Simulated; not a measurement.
## Electronic structure of YCl in real space

Input file:

```
crystal:
  lattice:
    - [1.8869819571, 1.1019572075, 9.175]
    - [-1.8653180429, 1.0644342075, 9.175]
    - [-0.0216639142, -2.1663914151, 9.175]
  atoms:
    - { symbol: "Y", position: [0.78317, 0.78317, 0.78317] }
    - { symbol: "Y", position: [0.21683, 0.21683, 0.21683] }
    - { symbol: Cl, position: [0.6117, 0.6117, 0.6117] }
    - { symbol: Cl, position: [0.3883, 0.3883, 0.3883] }
hamiltonian:
  xc: pbesol
  pseudopotentials: { kind: paw }
kpoints:
  mp_grid: { grid: [7, 7, 7] }
  band_path:
    path:
      - [[0.5, 0.5, 0.5], [0.0, 0.0, 0.0], [0.0, 0.0, -0.5]]
      - [[0.5, 0.5, 0.0], [0.0, 0.0, 0.0], [-0.5, 0.0, 0.0]]
      - [[0.0, 0.5, 0.5], [0.0, 0.0, 0.0], [-0.5, 0.0, -0.5]]
      - [[0.0, 0.5, 0.0], [0.0, 0.0, 0.0]]
    npoints: 14
scf:
  occupations: { method: fermi_dirac, width: 0.05 }
  n_extra_bands: 10
output:
  forces: true
  stress: true
  eigenvalues: true
  fatbands: false
  write_density: true
  write_potential: true
  elf: true
  volumetric_format: npy
```

Run with:

```sh
dft run input.yaml --threads 2 --pin off --max-ram 5632MiB --backend cpu --events-out ev --progress --plain --runs-dir out
```

Below, planes, directions and counts refer to the conventional cell (a = 3.72 Å, b = 3.75 Å, c = 9.42 Å, α = 78.65°, β = 78.68°, γ = 60.86°).

Space group P-1.

Method: Kohn-Sham DFT of a periodic cell, PBEsol, built-in PAW.

In a PAW calculation such maps are meaningful between the atoms, not at the nuclei.

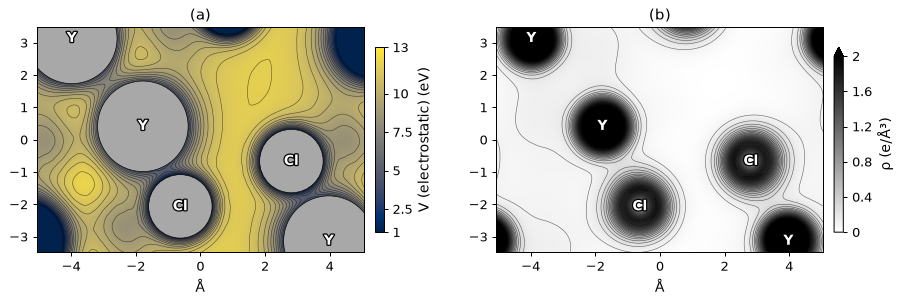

Figure 1. (a) electrostatic potential (local pseudopotential plus Hartree) felt by an electron; (b) valence charge density (pseudo) on the (11̄0) plane of the conventional cell. Grey discs cover the atomic cores in the potential map.

**What do the fields say about this system?**

The section cuts through Y and Cl sites.
Y–Cl (2.74 Å): the density is about 0.27 e/Å³ at the midpoint.
Between the atoms the lowest density in this plane is 0.005 e/Å³.
Outside the cores the potential energy rises away from the atoms and is highest about 2.5 Å from the nearest atoms; its zero is arbitrary.

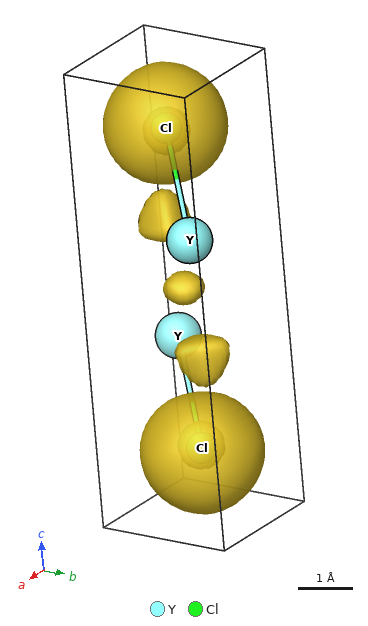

Figure 2. Isosurface of the ELF at 0.75 (yellow), seen slightly off an axis. Only the valence region is drawn (cores and ρ < 0.01 e/Å³ removed). Sticks mark near contacts.

**Where are the electrons localised?**

The surface consists of two regions wrapped around Cl (the valence shell of each) and three pockets between the atoms, centred on no nucleus (multi-centre or interstitial), counted in one cell of 4 atoms. Regions shared between cells count once.


Y–Cl (2.74 Å): the ELF peaks at about 0.85 in the valence shell of Cl, 0.8 Å from its nucleus, and is about 0.20 at the midpoint (no localised pair shows between them).

**Metal or insulator at this level of theory?**

It has no gap at the Fermi level in this calculation.

The PBEsol band structure behind this (4 atoms in its input) took 69 s (wall time) on 2 threads of Intel Xeon at 2.5 GHz (Skylake/Cascade Lake), with a peak memory of 0.68 GiB. The host was shared, so the time is rough. The program was a development build.
